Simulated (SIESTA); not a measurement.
## A series of single points on MgSe

System: MgSe (Fm-3m, 2 atoms in the cell).
Method: Kohn-Sham DFT of a periodic cell, PBEsol, PseudoDojo 0.4 standard, converted to PSML, no spin polarisation (SIESTA 5.4.2).

The 7 runs differ only in the geometry, by an even scaling of the cell at fixed fractional positions. The structure derives from an entry of the Crystallography Open Database.

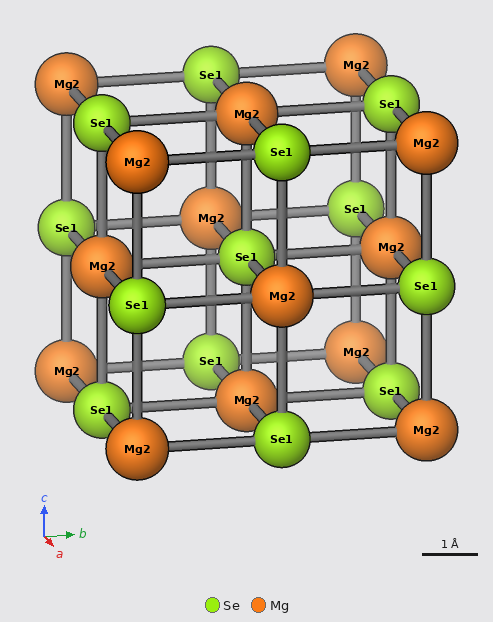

Figure 1. The structure of run 4 (ball-and-stick view of the cell 4 times as large as that of the calculation, set on its symmetry axes, seen slightly off an axis; atoms are numbered from 1 in the order of the input). An atom can appear more than once, as a periodic image.

### Input of run 4
```
SystemName                      MgSe
SystemLabel                     MgSe
NumberOfSpecies                 2
NumberOfAtoms                   2
%block ChemicalSpeciesLabel
  1  34 Se
  2  12 Mg
%endblock ChemicalSpeciesLabel

LatticeConstant                 1.0 Ang
%block LatticeVectors
     0.0000000000     2.7255000000     2.7255000000
     2.7255000000     0.0000000000     2.7255000000
     2.7255000000     2.7255000000     0.0000000000
%endblock LatticeVectors
AtomicCoordinatesFormat         Fractional
%block AtomicCoordinatesAndAtomicSpecies
     0.5000000000     0.5000000000     0.5000000000  1  Se
     0.0000000000     0.0000000000     0.0000000000  2  Mg
%endblock AtomicCoordinatesAndAtomicSpecies

%block kgrid.MonkhorstPack
    8   0   0  0.0
    0   8   0  0.0
    0   0   8  0.0
%endblock kgrid.MonkhorstPack
XC.Functional                   GGA
XC.Authors                      PBEsol
PAO.BasisSize                   DZP
PAO.EnergyShift                 0.003 Ry
Mesh.Cutoff                     800 Ry
OccupationFunction              FD
ElectronicTemperature           0.05 eV
MaxSCFIterations                120
SCF.MustConverge                false
SCF.Mixer.Method                Pulay
SCF.Mixer.Weight                0.25
SCF.Mixer.History               8
SCF.DM.Tolerance                5.0e-05
SCF.H.Tolerance                 1.0e-03 eV
WriteForces                     true
Charge.Mulliken                 end
Charge.Hirshfeld                end
Charge.Voronoi                  end
SaveRho                         true
SaveElectrostaticPotential      true
%block PAO.Basis
  Se 4
  n=4 0 2
    5.129 0.000
  n=4 1 2
    6.708 0.000
  n=3 2 2
    2.662 0.000
  n=4 2 1
    6.708
  Mg 4
  n=2 0 2
    2.604 0.000
  n=3 0 2
    8.229 0.000
  n=2 1 2
    2.943 0.000
  n=3 1 1
    8.229
%endblock PAO.Basis
```

Command:
```bash
siesta MgSe.fdf > MgSe.out 2>&1
```

Run 3 has the same physical settings and fractional positions; its lattice vectors (Å) are:
```
   0.000000    2.707208    2.707208
   2.707208    0.000000    2.707208
   2.707208    2.707208    0.000000
```

### Results, with one run withheld

| run | volume per atom (Å³) | free energy per atom, from the lowest run given (meV) | pressure (GPa) | gap on the mesh (eV) |
| --- | --- | --- | --- | --- |
| 1 | 19.031 | 35.61 | 6.91 | 1.96 |
| 2 | 19.436 | 20.52 | 5.08 | 1.93 |
| 3 | 19.841 | ? | ? | ? |
| 4 | 20.246 | 3.06 | 1.93 | 1.87 |
| 5 | 20.651 | 0.00 | 0.53 | 1.85 |
| 6 | 21.056 | 1.30 | −0.76 | 1.82 |
| 7 | 21.461 | 4.61 | −1.84 | 1.79 |

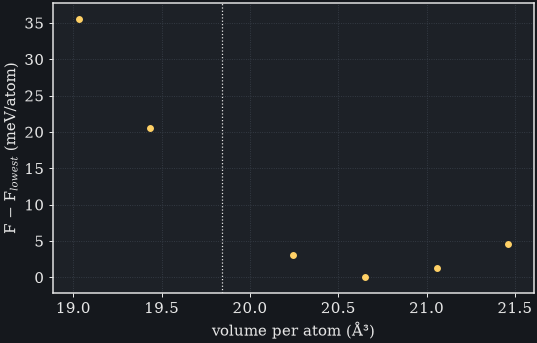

Figure 2. Free energy per atom of the runs given; the dotted line marks run 3.

Estimate the energy of run 3 from the others.

A cubic polynomial in V^(−2/3) (the Birch–Murnaghan form), fitted to the 6 runs given, misses them by at most 0.37 meV per atom. With x = V^(−2/3) − 0.13445 Å⁻², it reads F = 2.663 + 2395.9 x + 5.6287e+05 x² − 9.3066e+05 x³ (meV per atom). At run 3 it gives 9.68 meV per atom, and the run itself gives 9.72. The slope of the fit gives a pressure −dF/dV of 3.40 GPa there, and the run prints 3.43 GPa. The fit has its minimum at 20.773 Å³ per atom, where V d²F/dV² gives 68.3 GPa: the bulk modulus at this level, since symmetry fixes the shape and the positions. The gap on the mesh goes, without turning, from 1.96 eV in run 1 to 1.79 eV in run 7; run 3 has 1.90 eV. These are gaps of this functional on this mesh, which can miss the band edges; they aren't the measured gap.

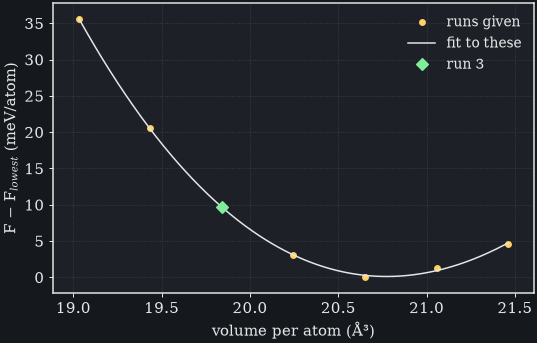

Figure 3. The fit and the withheld run.

### Some lines of the output (run 3)
```
[...]
outcell: Cell volume (Ang**3)        :     39.6821
stepf: Fermi-Dirac step function
siesta: Etot    =     -4910.716524
siesta: FreeEng =     -4910.716524
        iscf     Eharris(eV)        E_KS(eV)     FreeEng(eV)     dDmax    Ef(eV) dHmax(eV)
siesta: E_KS(eV) =            -4910.9652
siesta: E_KS - E_eggbox =     -4910.9652
siesta: Etot    =     -4910.965197
siesta: FreeEng =     -4910.965197
siesta:         Fermi =      -4.387223
siesta: Cell volume =         39.682098 Ang**3
    Orbital volume contribution        =           1.728553 eV
```

Notes: Points of doubt noted for this run: mulliken charges of long orbitals. With a small basis of atomic orbitals these values can differ much from converged plane-wave results.

Cost: 7 timed runs behind this (PBEsol single point; inputs of 2 atoms) took 19 to 24 s of wall time each (median 20 s), on one thread of Arm Neoverse V2. The hosts were shared with other jobs.
